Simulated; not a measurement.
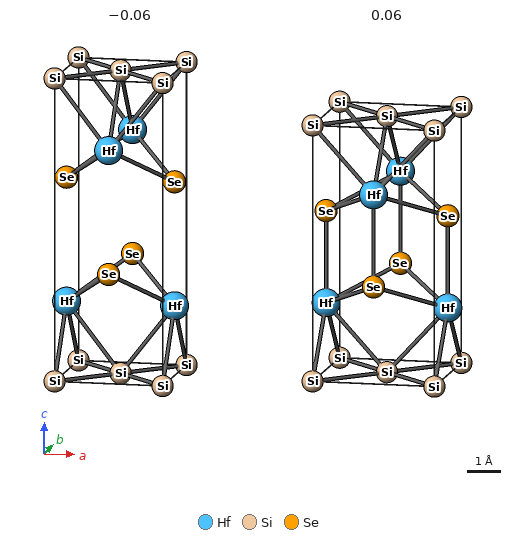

Crystalline HfSiSe (set up in P4/nmm), under biaxial strain in the a–b plane (c and atoms relaxed), with energies (extrapolated to zero smearing) counted from the relaxed crystal, which is the row at zero. The picture shows the first and the last member. The picture is a ball-and-stick view of the cell of the calculation, seen slightly off an axis.

Computed with an electronic-structure code: DFT PBEsol, scalar-relativistic, plane waves, PAW. Settings: plane-wave cutoff 420 eV; k-point mesh 10 × 10 × 4; occupations gaussian; smearing width 0.1 eV; no spin polarisation; force threshold 0.008 eV/Å.

| strain | energy (meV/atom) | a (Å) | c (Å) |
| --- | --- | --- | --- |
| −0.06 | 83.83 | 3.358 | 9.377 |
| −0.04 | ? | ? | ? |
| −0.02 | 9.41 | 3.501 | 8.546 |
| 0.0 | 0.00 | 3.573 | 8.274 |
| 0.02 | 9.50 | 3.644 | 8.116 |
| 0.04 | 37.50 | 3.716 | 8.009 |
| 0.06 | 82.44 | 3.787 | 7.924 |

> Fill in the missing row.

A parabola through three neighbouring rows (−0.06, −0.02, 0.0) gives, with Lagrange weights, (0.3333)(83.83) + (1.0000)(9.41) + (−0.3333)(0.00) = 37.35 meV/atom. The calculation gives 35.42 meV/atom (a = 3.430 Å, c = 8.959 Å). The estimate is 1.93 meV/atom too high. From the first member to the last: Hf–Se 3.837 → 2.851 Å, Hf–Hf 3.358 → 3.787 Å, Se–Se 3.358 → 3.787 Å. New near contacts form, among them: Hf–Se (3.84 → 2.85 Å).

The whole series:

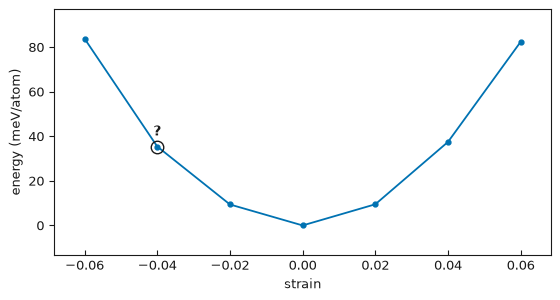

Whether another phase lies lower wasn't checked.

Wall times with 6 atoms in the input, where recorded: PBEsol single point, 23 s; PBEsol cell relaxation (6 runs), 2.8 to 4.8 min each. They ran on one thread of Arm Neoverse V2. Launch command: `dft run input.yaml --threads 1 --pin off --max-ram 2560MiB --backend cpu --events-out ev --progress --plain --runs-dir out`. Each time covers all that its run computed. The hosts were shared, and the program was a development build.
